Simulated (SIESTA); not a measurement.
**Energy of La2O3 along an even scaling of the cell**

System: La2O3 (P-3m1, 5 atoms in the cell).
Method: Kohn-Sham DFT of a periodic cell, PBEsol, PseudoDojo 0.4 standard, converted to PSML, no spin polarisation (SIESTA 5.4.2).

The 7 runs differ only in the geometry, by an even scaling of the cell at fixed fractional positions. The structure derives from a Materials Project entry.

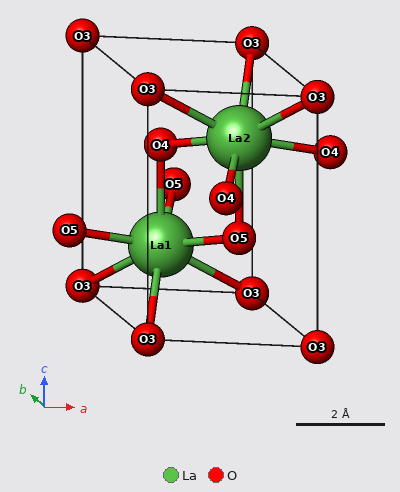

Figure 1. The structure of run 4 (ball-and-stick view of the cell of the calculation, seen slightly off an axis; bonded neighbours outside the cell are drawn too; atoms are numbered from 1 in the order of the input).

**Input of run 4**
```
SystemName                      La2O3
SystemLabel                     La2O3
NumberOfSpecies                 2
NumberOfAtoms                   5
%block ChemicalSpeciesLabel
  1  57 La
  2   8 O
%endblock ChemicalSpeciesLabel

LatticeConstant                 1.0 Ang
%block LatticeVectors
     3.9307778780     0.0000000000     0.0000000000
    -1.9653889390     3.4041534990     0.0000000000
     0.0000000000     0.0000000000     6.1119535200
%endblock LatticeVectors
AtomicCoordinatesFormat         Fractional
%block AtomicCoordinatesAndAtomicSpecies
     0.3333333333     0.6666666667     0.2462356800  1  La
     0.6666666667     0.3333333333     0.7537643200  1  La
     0.0000000000     0.0000000000     0.0000000000  2  O
     0.3333333333     0.6666666667     0.6458906500  2  O
     0.6666666667     0.3333333333     0.3541093500  2  O
%endblock AtomicCoordinatesAndAtomicSpecies

%block kgrid.MonkhorstPack
    8   0   0  0.0
    0   8   0  0.0
    0   0   5  0.0
%endblock kgrid.MonkhorstPack
XC.Functional                   GGA
XC.Authors                      PBEsol
PAO.BasisSize                   DZP
PAO.EnergyShift                 0.003 Ry
Mesh.Cutoff                     800 Ry
OccupationFunction              FD
ElectronicTemperature           0.05 eV
MaxSCFIterations                120
SCF.MustConverge                false
SCF.Mixer.Method                Pulay
SCF.Mixer.Weight                0.25
SCF.Mixer.History               8
SCF.DM.Tolerance                5.0e-05
SCF.H.Tolerance                 1.0e-03 eV
WriteForces                     true
Charge.Mulliken                 end
Charge.Hirshfeld                end
Charge.Voronoi                  end
SaveRho                         true
SaveElectrostaticPotential      true
%block PAO.Basis
  La 5
  n=5 0 2
    4.181 0.000
  n=6 0 2
    9.500 0.000
  n=5 1 2
    4.927 0.000
  n=6 1 1
    9.500
  n=5 2 2
    8.463 0.000
%endblock PAO.Basis
```

Command:
```bash
siesta La2O3.fdf > La2O3.out 2>&1
```

Lattice vectors (Å) and fractional positions of run 4:
```
   3.930778    0.000000    0.000000
  -1.965389    3.404153    0.000000
   0.000000    0.000000    6.111954
La  0.333333  0.666667  0.246236
La  0.666667  0.333333  0.753764
O   0.000000  0.000000  0.000000
O   0.333333  0.666667  0.645891
O   0.666667  0.333333  0.354109
```

Run 5 has the same physical settings and fractional positions; its lattice vectors (Å) are:
```
   3.956810    0.000000    0.000000
  -1.978405    3.426698    0.000000
   0.000000    0.000000    6.152431
```

**Results, with one run withheld**

```tsv
run	volume per atom (Å³)	free energy per atom, from the lowest run given (meV)	pressure (GPa)	gap on the mesh (eV)
1	15.375	58.08	14.53	3.76
2	15.703	32.57	10.58	3.77
3	16.030	14.65	7.04	3.75
4	16.357	3.68	3.77	3.72
5	16.684	?	?	?
6	17.011	0.00	−1.76	3.66
7	17.338	6.07	−4.13	3.63
```

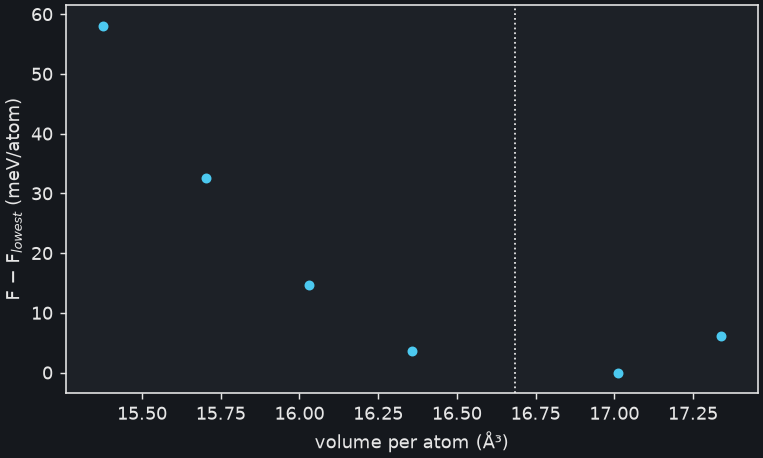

Figure 2. Free energy per atom of the runs given; the dotted line marks run 5.

Estimate the energy of run 5 from the others.

A cubic polynomial in V^(−2/3) (the Birch–Murnaghan form), fitted to the 6 runs given, misses them by at most 0.04 meV per atom. With x = V^(−2/3) − 0.15569 Å⁻², it reads F = 5.749 + 4438.9 x + 7.0034e+05 x² − 50596 x³ (meV per atom). At run 5 it gives −1.00 meV per atom, and the run itself gives −0.97. The slope of the fit gives a pressure −dF/dV of 0.87 GPa there, and the run prints 0.87 GPa. The fit has its minimum at 16.788 Å³ per atom, where V d²F/dV² gives 138 GPa. Cell shape and fractional positions are held, so this is the stiffness under even scaling; the relaxed bulk modulus wasn't computed. The gap on the mesh lies between 3.63 eV (run 7) and 3.77 eV (run 2); run 5 has 3.69 eV. These are gaps of this functional on this mesh, which can miss the band edges; they aren't the measured gap.

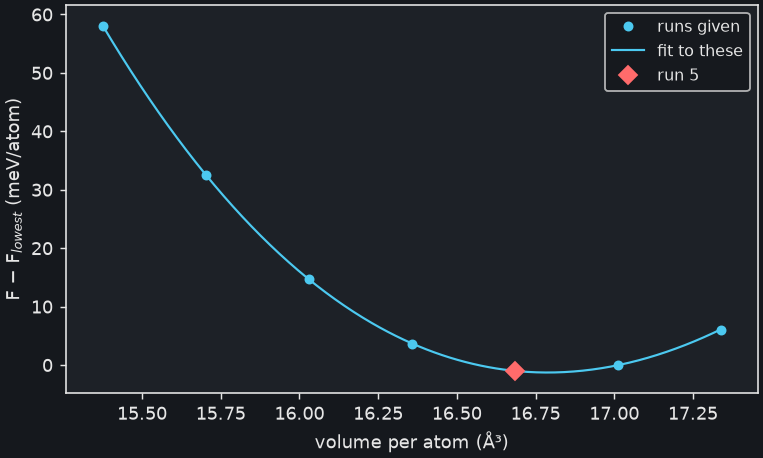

Figure 3. The fit and the withheld run.

**Some lines of the output (run 5)**
```
[...]
outcell: Cell volume (Ang**3)        :     83.4196
stepf: Fermi-Dirac step function
siesta: Etot    =     -3254.297406
siesta: FreeEng =     -3254.297406
        iscf     Eharris(eV)        E_KS(eV)     FreeEng(eV)     dDmax    Ef(eV) dHmax(eV)
siesta: E_KS(eV) =            -3264.7939
siesta: E_KS - E_eggbox =     -3264.7939
siesta: Etot    =     -3264.793931
siesta: FreeEng =     -3264.793931
siesta:         Fermi =      -7.067540
siesta: Cell volume =         83.419552 Ang**3
    Orbital volume contribution        =           5.659913 eV
```

Notes: Points of doubt noted for this run: mulliken charges of long orbitals. With a small basis of atomic orbitals these values can differ much from converged plane-wave results.

Timing: 7 timed runs behind this (PBEsol single point; inputs of 5 atoms) took 2.2 to 2.6 min of wall time each (median 2.4 min), on one thread of Arm Neoverse V2. The hosts were shared with other jobs.
